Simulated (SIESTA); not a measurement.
System: BaZrO₃, space group Pm-3m (No. 221).

Starting cell:
```
CELL_PARAMETERS angstrom
4.19134 0.00000 0.00000
0.00000 4.19134 0.00000
0.00000 0.00000 4.19134
ATOMIC_POSITIONS crystal
Ba 0.00000 0.00000 0.00000
Zr 0.50000 0.50000 0.50000
O 0.50000 0.50000 0.00000
O 0.50000 0.00000 0.50000
O 0.00000 0.50000 0.50000
```

Method: DFT in numerical atomic orbitals with pseudopotentials, no spin polarisation; energies at scaled volumes of the given cell, shape and fractions fixed, counted from the fit's minimum, third-order Birch-Murnaghan fit (SIESTA 5.4.2). Level: PBEsol.

k mesh 6×6×6; occupations Fermi–Dirac; smearing width 0.05 eV; potentials PseudoDojo 0.4 standard, converted to PSML, two zetas on semicore shells; program settings basis DZP, mesh cutoff 800 Ry.

What does the calculation give for the energy and pressure against volume? The volume takes the values 13.84, 14.14, 14.43, 14.73, 15.02, 15.32, 15.61 Å³/atom.

A third-order Birch–Murnaghan fit gives V0 = 14.88 Å³/atom, B0 = 161 GPa and B′ = 4.5. The energy is 41.20 meV/atom at volume 13.84 Å³/atom and 16.67 meV/atom at 15.61 Å³/atom; the lowest computed point is at volume 15.02 Å³/atom (0.68 meV/atom), and no other minimum shows. The pressure falls from 13.63 GPa at volume 13.84 Å³/atom to −6.94 GPa at 15.61 Å³/atom, and changes sign near 14.88 Å³/atom.

| volume (Å³/atom) | energy (meV/atom) | pressure (GPa) |
| --- | --- | --- |
| 13.84 | 41.20 | 13.63 |
| 14.14 | 20.29 | 9.23 |
| 14.43 | 7.07 | 5.23 |
| 14.73 | 0.77 | 1.70 |
| 15.02 | 0.68 | −1.55 |
| 15.32 | 6.21 | −4.43 |
| 15.61 | 16.67 | −6.94 |

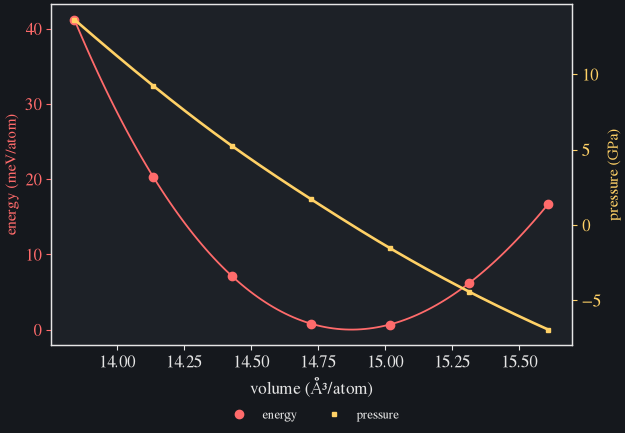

Keep in mind: mulliken charges mean little with such far-reaching orbitals.

Cost: the PBEsol equation of state behind this (5 atoms in its input) took 26 min (wall time) on one thread of AMD EPYC 7R43 (Zen 3). The host was shared with other jobs, which can slow a run.
